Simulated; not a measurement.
## A point defect in InP: an electron-density study

Supercell: a = 12.43 Å, b = 12.43 Å, c = 12.43 Å, α = 60.00°, β = 60.00°, γ = 60.00°.

Computed with DFT PBE, scalar-relativistic, plane waves, PAW.

Core electrons are frozen (PAW), so the maps are meaningful between the atoms, not at the nuclei.

## 1. The defect

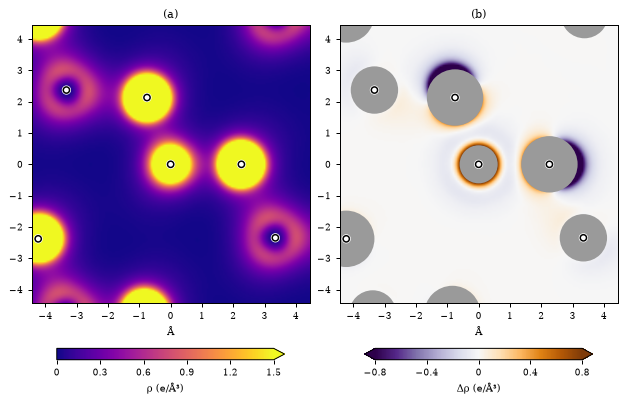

A point defect in InP, in a 54-site supercell (relaxed): (a) valence pseudo-density and (b) its difference from the perfect crystal, on a plane through the defect site (centre) and two of its neighbours; periodic copies of the defect may show near the edges. Circles mark nuclei; grey discs cover the cores in (b).

Host space group F-43m; k mesh 1×1×1 (Γ alone, too coarse to place levels well against the band edges), Gaussian smearing of 0.05 eV; spin-polarised. The defect started at one place with small seeded moments; other sites and spin states weren't tried.

Question: Which defect is it: N on a phosphorus site, interstitial H or a phosphorus vacancy?

Answer: N on a phosphorus site: the site holds an atom whose density differs from that of its host twins. Counted by group, the number of valence electrons is unchanged (the map also holds any semicore shells that the PAW files keep).

## 2. States near the Fermi level

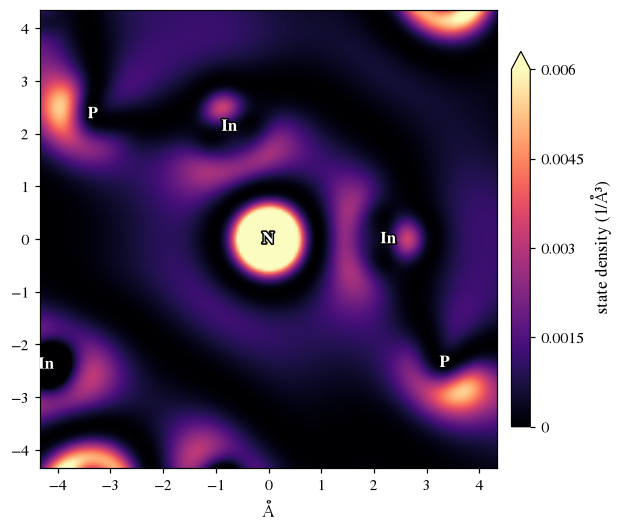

N on a phosphorus site in InP (54-site supercell, relaxed). Density of the Kohn–Sham states between +1.04 and +1.10 eV from the Fermi level, scaled to one electron: a map on a plane through the defect site (centre) and two of its neighbours; periodic copies of the defect may show near the edges.

Question: Is this a localised defect state, and where does it sit?

Answer: The summed density of these states is spread over much of the cell: about 10 % lies on the five atoms within 2.3 Å of the site, out of 54.
- Shares are sums over atomic cells sized by the Bader volumes.
- Projected on a minimal set of atomic orbitals, a measure other than the cells, its character is In 5s (45 %), P 3s (25 %) and In 5p (20 %).
- The window holds 2 spin-orbitals, empty.
- The perfect supercell's gap on this k mesh is 0.7 eV (semilocal functionals narrow gaps, and a coarse mesh can miss the band edges).

## 3. Changing the charge

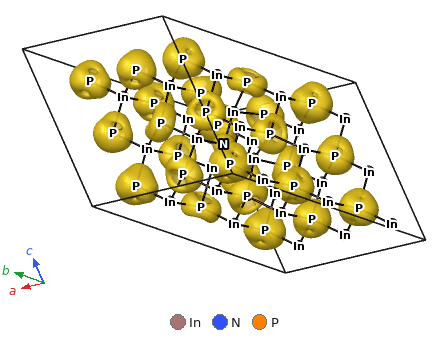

N on a phosphorus site in InP (54-site supercell, charge +1 at the neutral defect's positions). Change of density from the neutral defect, for each electron removed, positive where density is lost: yellow surfaces at +0.0015, none at −0.0015 1/Å³, in the supercell (defect at the centre) seen at an oblique angle (the regions close to the nuclei are left out). Cores are masked to 0.9 Å (In), 0.6 Å (N) and 0.8 Å (P).

Host space group F-43m; k mesh 1×1×1 (Γ alone, too coarse to place levels well against the band edges), Gaussian smearing of 0.05 eV; spin-polarised; the charge is compensated by a uniform background, with no correction for the cell's size. The defect started at one place with small seeded moments; other sites and spin states weren't tried.

Question: Where does the charge come from or go?

Answer: The map is the change of the whole density, so it holds the host's screening as well as the carrier: under 10 % of it stands above the even share that like atoms far from the site hold, and under 10 % lies on the five atoms within 2.3 Å of the site, out of 54. Shares are sums over atomic cells sized by the Bader volumes. Neither charge state keeps a moment in this calculation; in the one with an odd electron count both spins share partly filled bands, which isn't shown to be the ground state. The charged cell has no gap at its Fermi level and the moment changes by less than the charge: the charge is exchanged largely with partly filled bands or levels, so in this small cell it isn't a clean charge state of the defect, whatever the isolated defect does.

Time and hardware: 5 timed runs behind this (inputs of 54 atoms) took 6 s to 1.7 min of wall time each (median 47 s), on 8 threads of AMD EPYC 7R13 (Zen 3). Launch command: `dft run input.yaml --threads 8 --pin off --max-ram 16384MiB --backend cpu --events-out ev --progress --plain --runs-dir out`. The machines were shared, and the program was a development build.
